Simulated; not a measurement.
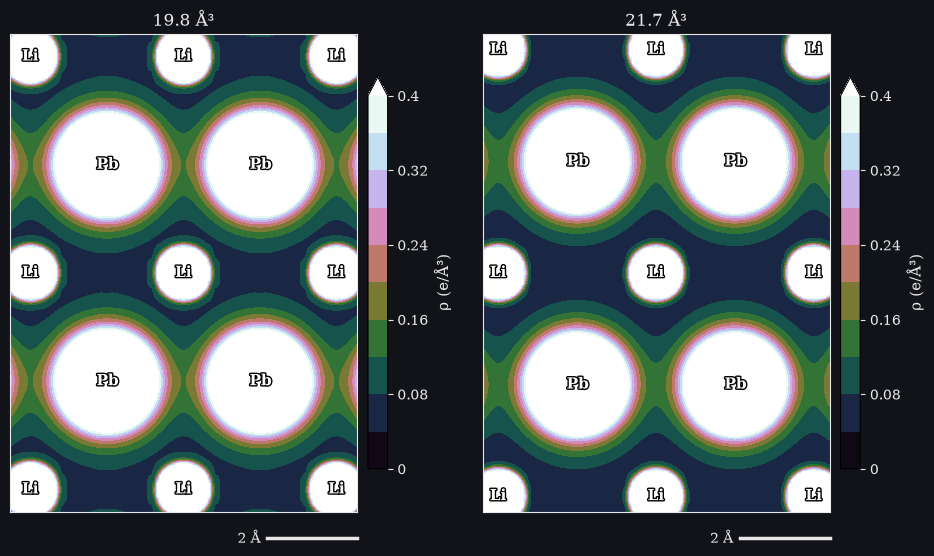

LiPb. The valence pseudo-density of cells scaled evenly to different volumes (given per atom above each panel), on the (101̄) plane of each (indices in the axes of the cell below), at one length scale and on one colour scale.

Computed without spin polarisation.

The calculation used DFT PBEsol, scalar-relativistic, plane waves, PAW.

The density is the valence pseudo-density of a PAW calculation; it isn't the true density close to the nuclei.

The largest cell:

```cif
data_structure
_symmetry_space_group_name_H-M 'P 1'
_symmetry_Int_Tables_number 1
_cell_length_a 3.5151
_cell_length_b 3.5151
_cell_length_c 3.5151
_cell_angle_alpha 90.000
_cell_angle_beta 90.000
_cell_angle_gamma 90.000
_cell_volume 43.43
loop_
_atom_site_label
_atom_site_type_symbol
_atom_site_fract_x
_atom_site_fract_y
_atom_site_fract_z
_atom_site_occupancy
Li1 Li 0.50000 0.50000 0.50000 1
Pb1 Pb 0.00000 0.00000 0.00000 1
```

| volume (Å³/atom) | Li–Pb contact in the plane (Å) | ρ at its midpoint (e/Å³) | pressure (GPa) | 
| --- | --- | --- | --- |
| 19.82 | 2.953 | 0.163 | 3.9 | 
| 20.75 | 2.998 | ? | ? | 
| 21.72 | 3.044 | 0.141 | 0.0 | 

Estimate the missing row, and compare with the calculation.

Over the known rows ln ρ falls by 1.59 per Å of Li–Pb distance (the line through the two), which gives 0.152 e/Å³ at 2.998 Å; the calculation gives 0.152 e/Å³. For the pressure, a straight line in volume between the neighbouring rows gives 2.0 GPa; the calculation gives 1.7.

Wall-clock times with 2 atoms in the input: PBEsol cell relaxation, 1.6 s on 4 threads of AMD EPYC 9R45 (Zen 5); PBEsol single point (2 runs), 5.3 s each on one thread of Arm Neoverse V1. Launch command of the longest: `dft run input.yaml --threads 1 --pin off --max-ram 2560MiB --backend cpu --events-out ev --progress --plain --runs-dir out`. Each time covers all that its run computed. The hosts were shared with other jobs. The program was a development build.
